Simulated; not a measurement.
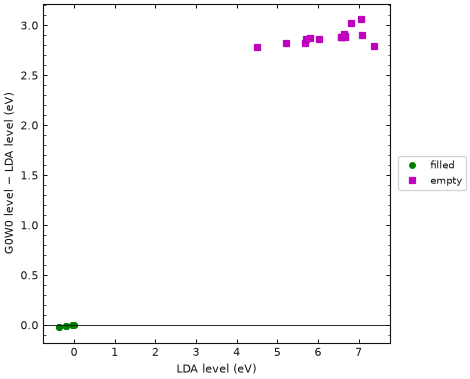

Change of each level from LDA to G0W0 against its LDA energy, both sets counted from their own valence top.

System: rocksalt CsCl, space group Fm-3m, 2 atoms in the primitive cell, relaxed with r2SCAN; cubic a = 7.004 Å. Starting point: LDA, built-in PAW set, no spin polarisation, no spin-orbit coupling, 4×4×4 k mesh, 420 eV cutoff, fixed occupations. Many-body step: G0W0 with empty bands 323, screening cutoff 140 eV and frequency treatment contour deformation.

Q: By how much does the gap open?

A: Over the k points that were corrected, the smallest gap goes from 4.49 eV in LDA (X to Γ) to 7.28 eV in G0W0 (X to Γ), a change of +2.79 eV (+62 %).

Q: Is the correction a rigid shift of the empty levels?

A: Counted from the valence top, the lowest empty level moves by +2.79 eV at Γ, +2.82 eV at X and +2.88 eV at W; over the 8 points that were corrected the shifts run from +2.79 to +2.90 eV: a spread of 0.11 eV on a mean of 2.85 eV, so one scissor shift describes this level well.

Q: What are the quasiparticle weights at the band edges?

A: The quasiparticle weight (renormalisation factor) lies between 0.78 and 0.86 for the top filled and first empty levels.

| k point | LDA direct gap (eV) | G0W0 direct gap (eV) |
| --- | --- | --- |
| Γ | 4.51 | 7.30 |
| X | 5.21 | 8.03 |
| W | 6.61 | 9.49 |

Spin-orbit coupling is left out, which matters for Cs. The PAW data sets were made with another functional. The usual form of CsCl is CsCl-type. Bands, cutoffs and mesh are finite, so these values aren't at the basis limit.

Run time: the run behind this (2 atoms in its input) took 52 s on 4 threads of Arm Neoverse N1, with a peak memory of 0.95 GiB. Command: `dft run input.yaml --threads 4 --pin off --max-ram 5529MiB --backend cpu --events-out ev --progress --plain --runs-dir out`. The host was shared with other jobs. The program was a development build.
